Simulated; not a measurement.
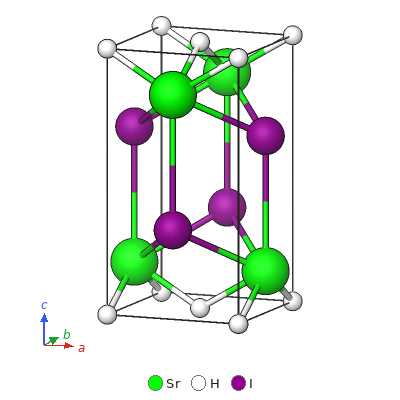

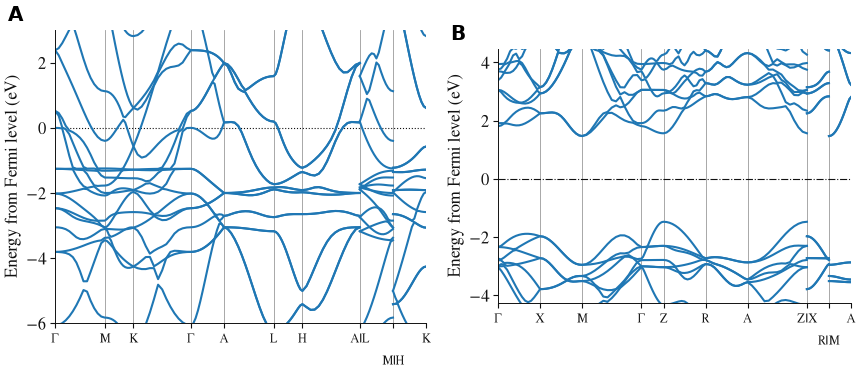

The first picture shows a structure, the second two computed band structures of different materials (energies from the Fermi level, put mid-gap where there is a gap). The structure was calculated with DFT PBEsol, scalar-relativistic, plane waves, PAW, no spin polarisation.

Q: Which plot belongs to the structure shown?

A: B. The structure is SrHI, space group P4/nmm (No. 129), 6 atoms in the cell, and the calculation gives a gap of 2.9 eV. The other plot: A is NiSb, space group P6_3/mmc, 4 atoms in the cell (PBE, no spin polarisation, metal).

Of two timed runs behind this, the shorter needed 47 s of wall time and the longer 67 s, on one thread of Intel Xeon 6975P-C (Granite Rapids), where recorded. Some shared hosts; development build.
